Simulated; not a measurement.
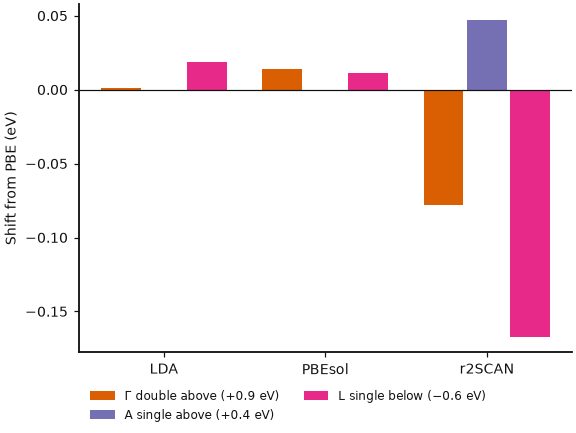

Levels near the Fermi level of CdI2-type NbTe2, space group P-3m1, 3 atoms in the cell (a = 3.720 Å, c = 7.148 Å (hexagonal axes)), a metal, by four methods on one cell, as shifts from PBE. Each level is counted from the Fermi level of its run and named by k point, degeneracy (spin aside) and side; the legend gives its PBE energy.

> Which method departs most from PBE, and how?

r2SCAN: it moves Γ double above by −0.08 eV, A single above by +0.05 eV and L single below by −0.17 eV. At these levels the other methods stay within 0.02 eV of PBE.

| method | Γ double above (eV) | A single above (eV) | L single below (eV) |
| --- | --- | --- | --- |
| LDA | 0.92 | 0.41 | −0.63 |
| PBE | 0.92 | 0.41 | −0.65 |
| PBEsol | 0.93 | 0.41 | −0.64 |
| r2SCAN | 0.84 | 0.46 | −0.81 |

Settings. LDA: all-electron LAPW, 8×8×4 k mesh, Fermi-Dirac smearing of 0.05 eV. PBE: all-electron LAPW, 8×8×4 k mesh, Fermi-Dirac smearing of 0.05 eV. PBEsol: all-electron LAPW, 8×8×4 k mesh, Fermi-Dirac smearing of 0.05 eV. r2SCAN: all-electron LAPW, 8×8×4 k mesh, Fermi-Dirac smearing of 0.05 eV. No run carries moments or holds spin-orbit coupling.

Spin-orbit coupling is left out, which matters for Te and Nb. The k mesh is thin for a metal, so its Fermi level is uncertain. Most measured crystals of this composition in the Crystallography Open Database have another space group (No. 12). The Fermi levels are those of this mesh and smearing.

Wall time of the runs with 3 atoms in the input: LDA single point, 13 s; PBEsol single point, 13 s; r2SCAN single point, 17 s; PBE single point, 35 s. They ran on 2 threads of various Arm Neoverse and Intel Xeon processors. Launch command of the longest: `dft run input.yaml --threads 2 --pin off --max-ram 6144MiB --backend cpu --events-out ev --progress --plain --runs-dir out`. This isn't a like-for-like benchmark. The hosts were shared with other jobs. The program was a development build.
